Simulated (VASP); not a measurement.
# Energy of TiNi along an even scaling of the cell

System: TiNi (4 atoms in the cell).
Method: Kohn-Sham DFT of a periodic cell, PBE, VASP PAW PBE potentials, recommended, spin-polarised (VASP 6.6.1).

The 7 runs differ only in the geometry, by an even scaling of the cell at fixed fractional positions. The structure derives from an entry of the Crystallography Open Database.

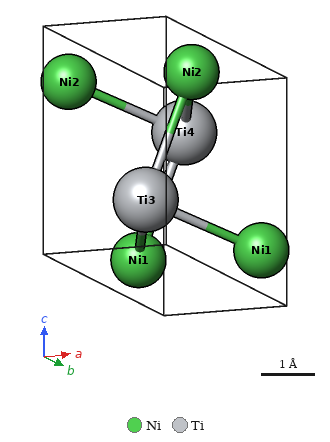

Figure 1. The structure of run 4 (ball-and-stick view of the cell of the calculation, seen at an oblique angle; atoms are numbered from 1 in the order of the input).

## INCAR of run 4
```
SYSTEM = TiNi
ALGO = Normal
EDIFF = 1E-7
ENCUT = 520
GGA = PE
ISIF = 2
ISMEAR = -1
ISPIN = 2
LASPH = .True.
LCHARG = .False.
LMAXMIX = 4
LORBIT = 11
LREAL = .False.
LWAVE = .False.
MAGMOM = 1 1 1 1
NBANDS = 34
NELM = 120
PREC = Accurate
SIGMA = 0.05
```

## KPOINTS of run 4
```
k-points
0
Gamma
  9 7 6
  0 0 0
```

## POSCAR of run 4
```
TiNi
1.0
    2.8837000000      0.0000000000      0.0000000000
    0.0000000000      4.1062000000      0.0000000000
   -0.6445746915      0.0000000000      4.6226773873
Ni Ti
2 2
Direct
    0.0387000000      0.7500000000      0.1748000000
    0.9613000000      0.2500000000      0.8252000000
    0.5887000000      0.2500000000      0.2816000000
    0.4113000000      0.7500000000      0.7184000000
```

Command:
```bash
cat potpaw_PBE.64/Ni/POTCAR potpaw_PBE.64/Ti_sv/POTCAR > POTCAR
mpirun -np 1 vasp_std > vasp.out
```

Lattice vectors (Å) and fractional positions of run 4:
```
   2.883700    0.000000    0.000000
   0.000000    4.106200    0.000000
  -0.644575    0.000000    4.622677
Ni  0.038700  0.750000  0.174800
Ni  0.961300  0.250000  0.825200
Ti  0.588700  0.250000  0.281600
Ti  0.411300  0.750000  0.718400
```

Run 6 has the same physical settings and fractional positions; its lattice vectors (Å) are:
```
   2.921648    0.000000    0.000000
   0.000000    4.160235    0.000000
  -0.653057    0.000000    4.683509
```

## Results, with one run withheld

```tsv
run	volume per atom (Å³)	free energy per atom, from the lowest run given (meV)	pressure (GPa)
1	12.863	31.26	12.02
2	13.137	14.28	7.84
3	13.411	4.08	4.07
4	13.684	0.00	0.69
5	13.958	1.41	−2.37
6	14.232	?	?
7	14.505	18.61	−7.59
```

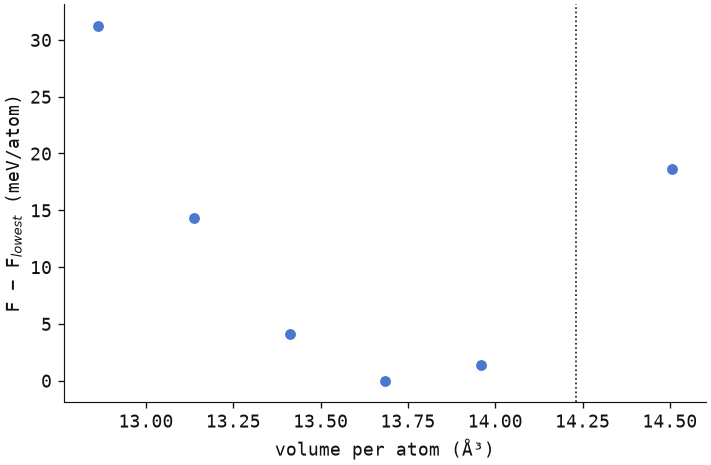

Figure 2. Free energy per atom of the runs given; the dotted line marks run 6.

What should run 6 give?

A cubic polynomial in V^(−2/3) (the Birch–Murnaghan form), fitted to the 6 runs given, misses them by under 0.01 meV per atom. With x = V^(−2/3) − 0.17572 Å⁻², it reads F = 0.93049 + 1468.6 x + 5.0276e+05 x² + 2.5988e+05 x³ (meV per atom). At run 6 it gives 7.79 meV per atom, and the run itself gives 7.78. The slope of the fit gives a pressure −dF/dV of −5.09 GPa there, and the run prints −5.12 GPa. The fit has its minimum at 13.747 Å³ per atom, where V d²F/dV² gives 158 GPa. Cell shape and fractional positions are held, so this is the stiffness under even scaling; the relaxed bulk modulus wasn't computed.

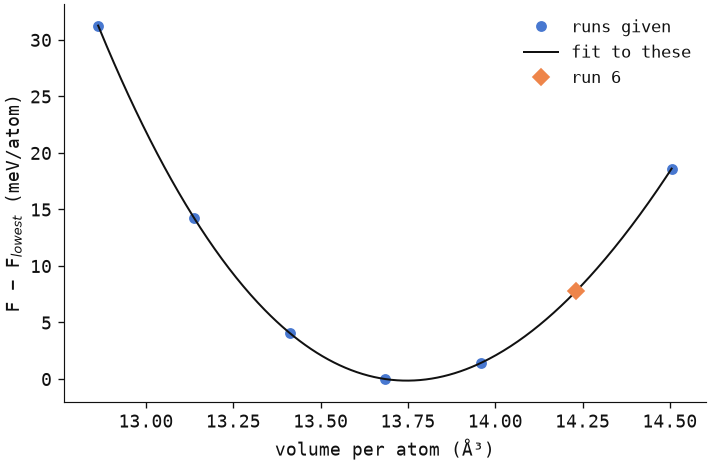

Figure 3. The fit and the withheld run.

## OSZICAR and lines of OUTCAR (run 6)
```
N       E                     dE             d eps       ncg     rms          rms(c)
DAV:   1     0.441871439166E+03    0.44187E+03   -0.20630E+04 15312   0.172E+03
DAV:   2     0.186608581620E+02   -0.42321E+03   -0.40779E+03 15290   0.438E+02
DAV:   3    -0.283458313404E+02   -0.47007E+02   -0.45293E+02 22732   0.140E+02
DAV:   4    -0.323249726896E+02   -0.39791E+01   -0.39128E+01 21872   0.340E+01
DAV:   5    -0.324907270002E+02   -0.16575E+00   -0.16570E+00 19782   0.586E+00    0.207E+01
DAV:   6    -0.294965096746E+02    0.29942E+01   -0.27939E+01 17842   0.599E+01    0.121E+01
DAV:   7    -0.322938928585E+02   -0.27974E+01   -0.24966E+01 21178   0.503E+01    0.286E+01
DAV:   8    -0.281896260719E+02    0.41043E+01   -0.12450E+01 20174   0.402E+01    0.291E+00
DAV:   9    -0.281731575919E+02    0.16468E-01   -0.54053E-01 20972   0.719E+00    0.174E+00
DAV:  10    -0.281821897654E+02   -0.90322E-02   -0.68061E-02 18248   0.172E+00    0.145E+00
DAV:  11    -0.281783109356E+02    0.38788E-02   -0.16740E-02 22172   0.145E+00    0.554E-01
DAV:  12    -0.281769562322E+02    0.13547E-02   -0.21744E-03 20258   0.430E-01    0.334E-01
DAV:  13    -0.281761764753E+02    0.77976E-03   -0.88216E-04 20760   0.272E-01    0.146E-01
DAV:  14    -0.281759605231E+02    0.21595E-03   -0.26605E-04 22366   0.152E-01    0.452E-02
DAV:  15    -0.281759498104E+02    0.10713E-04   -0.34919E-05 18408   0.432E-02    0.213E-02
DAV:  16    -0.281759469640E+02    0.28464E-05   -0.35010E-06 21532   0.147E-02    0.877E-03
DAV:  17    -0.281759463426E+02    0.62141E-06   -0.77827E-07 17904   0.769E-03    0.261E-03
DAV:  18    -0.281759462290E+02    0.11363E-06   -0.13022E-07  9040   0.378E-03    0.437E-04
DAV:  19    -0.281759462992E+02   -0.70196E-07   -0.47166E-08  8192   0.190E-03
   1 F= -.28175946E+02 E0= -.28161749E+02  d E =-.283949E-01  mag=    -0.0000
[... from OUTCAR:]
  free energy    TOTEN  =       -28.17594630 eV
  energy without entropy =      -28.14755143  energy(sigma->0) =      -28.16174886
 E-fermi :   8.7080     XC(G=0): -12.1369     alpha+bet :-16.1620
  free  energy   TOTEN  =       -28.1759462992 eV
  energy  without entropy=      -28.1475514254  energy(sigma->0) =      -28.16174886
```

Wall times with 4 atoms in the input: PBE equation of state (6 runs), 5.4 to 6.4 min each; PBE single point, 6.4 min. They ran on one MPI rank of Intel Xeon Platinum 8488C (Sapphire Rapids). The times give a sense of scale, and aren't a controlled comparison. The hosts were shared with other jobs.
